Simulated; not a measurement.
## Band-structure calculation, with input and output: ReB2 (part 2 of 2)

ReB2 (slab, 24 atoms in the cell); DFT PBE, scalar-relativistic, plane waves, PAW, no spin polarisation; cutoff 420 eV, 12×5×1 k-mesh, Gaussian smearing of 0.1 eV. The structure derives from an entry of the Crystallography Open Database. It belongs to a series of runs on one base structure; here: bands of the relaxed slab.

Geometry of the input (Å; fractional positions):
```
2.9099  0.0000  0.0000
0.0000  7.4968  0.0000
0.0000  0.0000  23.4001
Re 0.0000  0.7500  0.3267
B  0.0000  0.4548  0.3269
B  0.0000  0.0452  0.3269
Re 0.5000  0.2500  0.3567
B  0.5000  0.9525  0.3531
B  0.5000  0.5475  0.3531
Re 0.5000  0.7500  0.4284
B  0.5000  0.4539  0.4281
B  0.5000  0.0461  0.4281
Re 0.0000  0.2500  0.4625
B  0.0000  0.9517  0.4642
B  0.0000  0.5483  0.4642
Re 0.0000  0.7500  0.5375
B  0.0000  0.4517  0.5358
B  0.0000  0.0483  0.5358
Re 0.5000  0.2500  0.5716
B  0.5000  0.9539  0.5719
B  0.5000  0.5461  0.5719
Re 0.5000  0.7500  0.6433
B  0.5000  0.4525  0.6469
B  0.5000  0.0475  0.6469
Re 0.0000  0.2500  0.6733
B  0.0000  0.9548  0.6731
B  0.0000  0.5452  0.6731
```

Output, continued:
```
  k-point 0: bands = ["-75.0190", "-75.0189", "-74.9861", "-74.9860", "-74.9687", "-74.9687", "-74.4340", "-74.4340", "-37.1513", "-37.1491", "-37.0869", "-37.0757", "-37.0277", "-37.0255", "-36.9797", "-36.9741", "-36.9719", "-36.9701", "-36.7770", "-36.7744", "-36.7406", "-36.7391", "-36.7204", "-36.7182", "-36.6464", "-36.6463", "-36.4232", "-36.4232", "-36.3093", "-36.3092", "-36.2445", "-36.2445", "-8.7551", "-8.0289", "-6.8343", "-6.6536", "-6.1749", "-5.5033", "-5.3309", "-4.3864", "-3.8678", "-3.4042", "-2.6141", "-2.5072", "-2.4241", "-1.6546", "-1.4116", "-1.0412", "-0.7370", "-0.4234", "-0.1389", "-0.1192", "0.3797", "0.6381", "0.9151", "1.0423", "1.0656", "1.4236", "1.5920", "1.7052", "1.7293", "1.9181", "2.2257", "2.3526", "2.4793", "2.4883", "2.5509", "2.6905", "2.7211", "2.8207", "2.8579", "3.0688", "3.0920", "3.1851", "3.2090", "3.3729", "3.4773", "3.4871", "4.1955", "4.1983", "4.4136", "4.4663", "4.4761", "4.6480", "4.9475", "5.2536", "5.5125", "5.5645", "5.5740", "6.6443", "6.7442", "6.7482", "7.0447", "7.3829", "7.4651", "7.6918", "7.7867", "8.1137", "8.5342", "8.9538", "9.7554", "9.9376", "9.9421", "10.1219", "10.1592", "10.1957", "10.1962", "10.2096", "10.2481", "10.3138", "10.3253", "10.8380", "10.8934", "11.1865", "11.1867", "11.3653", "11.5014", "11.7105", "11.7138", "11.9229", "11.9481", "11.9685", "12.2437", "12.3603", "12.5471", "12.6537", "12.6554", "12.7876", "12.9511", "13.0139", "13.2859", "13.4546", "14.0182", "14.0994", "14.1592", "14.2393", "14.4556", "14.6294"]
  k-point 1: bands = ["-75.0190", "-75.0189", "-74.9861", "-74.9860", "-74.9687", "-74.9687", "-74.4340", "-74.4340", "-37.1511", "-37.1493", "-37.0855", "-37.0764", "-37.0276", "-37.0258", "-36.9794", "-36.9749", "-36.9715", "-36.9702", "-36.7768", "-36.7746", "-36.7404", "-36.7393", "-36.7202", "-36.7184", "-36.6463", "-36.6463", "-36.4233", "-36.4233", "-36.3093", "-36.3092", "-36.2445", "-36.2445", "-8.6284", "-7.9107", "-7.0277", "-6.7367", "-6.4679", "-5.5982", "-5.3623", "-4.2229", "-3.9300", "-3.0350", "-2.7221", "-2.1475", "-1.9499", "-1.6895", "-1.6029", "-0.9749", "-0.9509", "-0.4597", "-0.1278", "-0.1207", "0.5907", "0.7620", "0.7714", "1.0338", "1.1330", "1.3664", "1.4907", "1.5816", "1.8012", "1.9643", "1.9692", "2.3251", "2.3388", "2.4762", "2.4864", "2.5515", "2.5766", "2.6166", "2.7184", "2.8266", "2.8622", "3.0511", "3.2905", "3.4330", "3.4717", "3.7161", "4.0140", "4.2289", "4.5484", "4.5974", "4.6795", "4.8186", "4.9789", "5.2190", "5.5191", "5.5545", "5.8893", "6.8215", "7.0272", "7.1050", "7.3750", "7.4298", "7.5077", "7.8121", "7.8190", "7.8897", "8.8078", "9.0137", "9.6190", "9.7294", "9.7394", "9.7845", "9.9314", "9.9428", "9.9729", "9.9776", "10.1291", "10.2384", "10.3100", "10.6863", "10.7415", "10.7785", "10.9182", "10.9885", "11.1913", "11.3903", "11.5767", "11.6250", "11.9393", "12.1960", "12.3269", "12.5230", "12.8312", "12.9196", "12.9798", "13.1145", "13.1348", "13.5671", "13.6613", "13.8524", "13.8842", "14.2256", "14.2976", "14.4659", "14.6430", "14.7103"]
  k-point 2: bands = ["-75.0190", "-75.0189", "-74.9860", "-74.9860", "-74.9687", "-74.9687", "-74.4340", "-74.4340", "-37.1506", "-37.1499", "-37.0822", "-37.0787", "-37.0271", "-37.0265", "-36.9784", "-36.9767", "-36.9710", "-36.9705", "-36.7761", "-36.7753", "-36.7401", "-36.7396", "-36.7196", "-36.7189", "-36.6463", "-36.6463", "-36.4233", "-36.4233", "-36.3093", "-36.3092", "-36.2445", "-36.2445", "-8.2598", "-7.6949", "-7.5607", "-7.0474", "-6.4409", "-6.0181", "-5.1419", "-4.7437", "-3.0583", "-2.5505", "-2.3986", "-2.2158", "-2.0803", "-1.5076", "-1.3691", "-1.2699", "-0.7939", "-0.5144", "-0.0873", "-0.0765", "0.5305", "0.8691", "0.9818", "1.1294", "1.1922", "1.3101", "1.3827", "1.4898", "1.5433", "1.7282", "1.8356", "1.9365", "2.0796", "2.1338", "2.2531", "2.3725", "2.3961", "2.4128", "2.6581", "2.6659", "2.9644", "3.0003", "3.3764", "3.4787", "3.6994", "4.0143", "4.0241", "4.1025", "4.4332", "4.4653", "4.6635", "4.7721", "5.2451", "5.2994", "5.7605", "5.8135", "6.3861", "7.0445", "7.6095", "7.6466", "7.6901", "7.7964", "8.0017", "8.0564", "8.1238", "8.2624", "8.5688", "8.7054", "8.9617", "8.9694", "9.0267", "9.2474", "9.2783", "9.3704", "9.8757", "9.8881", "10.1078", "10.2129", "10.4043", "10.4090", "10.4967", "10.5963", "10.7509", "10.8067", "10.9737", "11.0485", "11.1707", "11.3615", "11.6824", "11.9992", "12.5796", "12.6866", "13.1593", "13.3167", "13.3956", "13.6638", "13.6849", "13.9248", "13.9486", "13.9767", "14.2524", "14.2920", "14.7703", "14.8639", "14.9546", "15.1868"]
  k-point 20: bands = ["-74.9953", "-74.9953", "-74.9685", "-74.9685", "-74.9529", "-74.9529", "-74.4152", "-74.4152", "-37.1895", "-37.1890", "-37.1791", "-37.1785", "-37.0850", "-37.0845", "-37.0151", "-37.0131", "-36.9970", "-36.9970", "-36.9589", "-36.9589", "-36.9361", "-36.9360", "-36.8330", "-36.8324", "-36.8198", "-36.8198", "-36.5802", "-36.5802", "-36.3781", "-36.3781", "-36.3132", "-36.3132", "-5.1547", "-5.1511", "-5.0299", "-4.8970", "-4.8795", "-4.7453", "-4.3954", "-4.3799", "-3.0437", "-3.0146", "-2.7285", "-2.7266", "-2.2180", "-2.0504", "-1.9953", "-1.8419", "-0.8998", "-0.7632", "-0.6979", "-0.3489", "-0.2165", "-0.1919", "-0.0804", "0.0115", "0.3216", "0.3252", "0.3289", "0.3444", "0.3880", "0.4244", "0.6010", "0.6664", "0.8863", "1.0694", "1.3254", "1.3424", "1.6894", "1.7969", "2.5995", "2.6305", "3.0157", "3.1468", "3.2338", "3.3505", "4.1501", "4.1506", "4.5899", "4.5973", "5.5128", "5.7146", "5.8895", "5.9378", "5.9732", "6.1256", "6.4848", "6.7206", "7.2198", "7.5338", "7.5737", "7.6211", "7.8491", "8.0609", "8.1425", "8.4874", "8.5239", "8.5904", "8.6852", "8.7421", "8.7586", "8.8476", "8.9397", "8.9675", "9.1406", "9.1417", "11.0723", "11.3702", "11.5835", "11.6117", "11.7200", "11.9207", "12.3189", "12.4395", "12.7337", "12.7798", "12.9637", "13.2905", "13.3256", "13.4508", "13.5601", "13.8899", "13.9510", "13.9894", "14.3215", "14.3964", "14.4173", "14.4385", "14.8622", "15.0009", "15.0765", "15.2318", "15.2720", "15.4714", "15.5518", "15.5850", "15.7106", "15.7334"]
--- Löwdin populations: 24 sites ---
  site symbol       q [e]
     0     Re     14.3023
     1      B      3.2634
     2      B      3.2634
     3     Re     14.1772
     4      B      3.4170
     5      B      3.4170
     6     Re     14.1836
     7      B      3.3328
     8      B      3.3328
     9     Re     14.2094
    10      B      3.3554
    11      B      3.3554
    12     Re     14.2094
    13      B      3.3554
    14      B      3.3554
    15     Re     14.1836
    16      B      3.3328
    17      B      3.3328
    18     Re     14.1772
    19      B      3.4170
    20      B      3.4170
    21     Re     14.3023
    22      B      3.2634
    23      B      3.2634
  spilling = 0.004646 (of n_electrons = 168.000000)
```

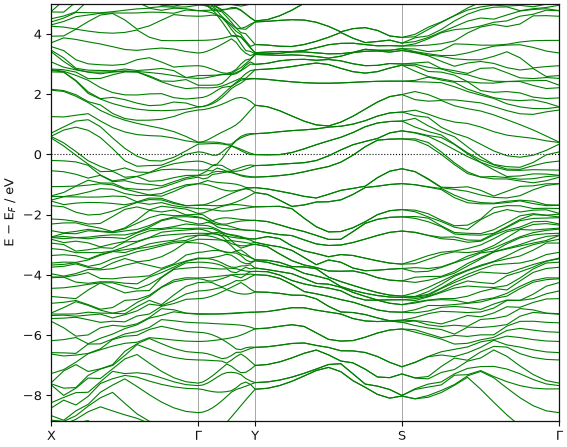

Band structure along X–Γ–Y–S–Γ, with energies from the Fermi level. Bands cross the Fermi level: a metal at this level of theory.

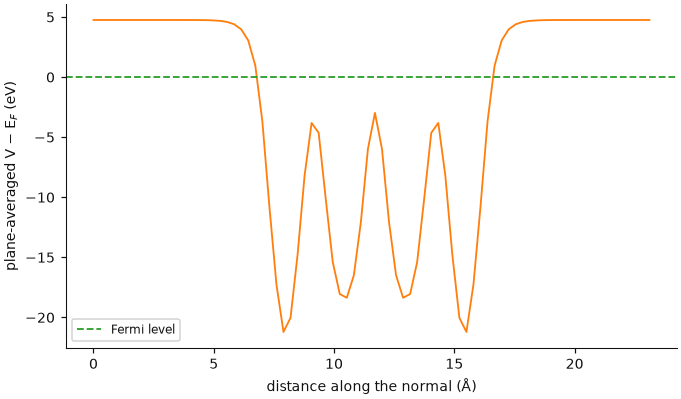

Plane average of the electrostatic potential energy of an electron across the cell, from the Fermi level. The vacuum level lies 4.76 eV above the Fermi level.

Cost: the PBE single point behind this (24 atoms in its input) took 5 min on 4 threads of Arm Neoverse V2, with a peak memory of 3.3 GiB. Launch command: `dft run input.yaml --threads 4 --pin off --max-ram 10240MiB --backend cpu --events-out ev --progress --plain --runs-dir out`. The host was shared, and the program was a development build.
